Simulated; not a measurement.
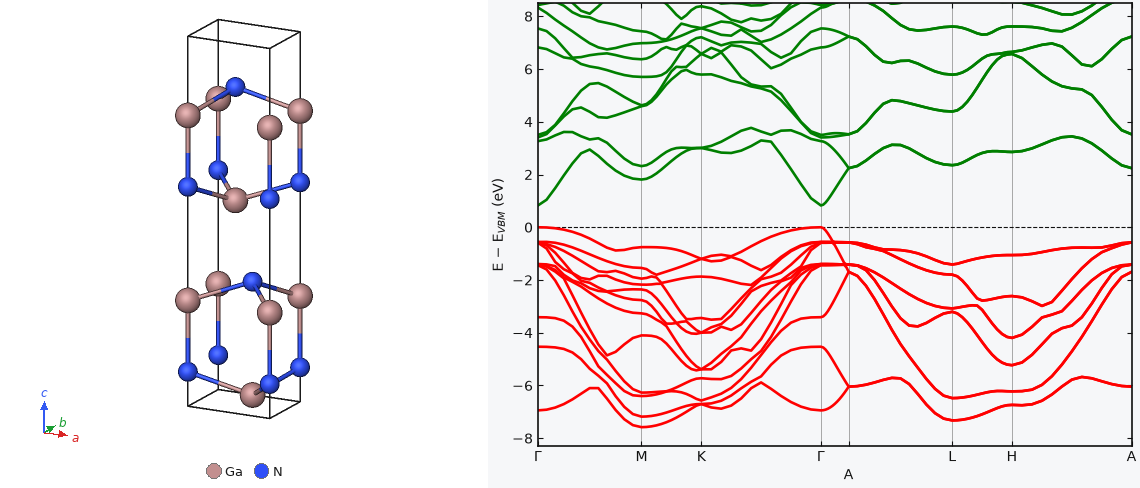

Band structure, beside the structure. Energies are counted from the top of the valence band. The path runs straight from each named point to the next.

System: GaN, space group P6_3mc (No. 186), 8 atoms in the cell.

```cif
data_structure
_symmetry_space_group_name_H-M 'P 1'
_symmetry_Int_Tables_number 1
_cell_length_a 3.2115
_cell_length_b 3.2115
_cell_length_c 10.3568
_cell_angle_alpha 90.000
_cell_angle_beta 90.000
_cell_angle_gamma 120.000
_cell_volume 92.51
loop_
_atom_site_label
_atom_site_type_symbol
_atom_site_fract_x
_atom_site_fract_y
_atom_site_fract_z
_atom_site_occupancy
Ga1 Ga 0.00000 0.00000 0.78587 1
Ga2 Ga 0.66667 0.33333 0.03735 1
Ga3 Ga 0.33333 0.66667 0.53735 1
Ga4 Ga 0.00000 0.00000 0.28587 1
N1 N 0.00000 0.00000 0.09304 1
N2 N 0.66667 0.33333 0.34375 1
N3 N 0.00000 0.00000 0.59304 1
N4 N 0.33333 0.66667 0.84374 1
```

LDA, all-electron LAPW, no spin polarisation, no spin-orbit coupling, 10×10×3 k mesh.

Is there a gap? Give its size, its kind and where the band edges lie.

Answer. A semiconductor. The gap along this path is 0.83 eV and direct: both edges lie at Γ.

How much do the top valence band and the lowest conduction band disperse along the path?

Answer. The top valence band spans 1.4 eV and the lowest conduction band 2.6 eV.

LDA, GGA and most meta-GGA functionals understate gaps. The cell is at −11 GPa in this functional. The usual form of GaN is wurtzite.

The LDA band structure behind this (8 atoms in its input) took 37 s of wall time on 4 threads of Intel Xeon Platinum 8559C (Emerald Rapids), with a peak memory of 0.86 GiB. Command: `dft run input.yaml --threads 4 --pin off --max-ram 12288MiB --backend cpu --events-out ev --progress --plain --runs-dir out`. The host was shared, so the time is rough. The program was a development build.
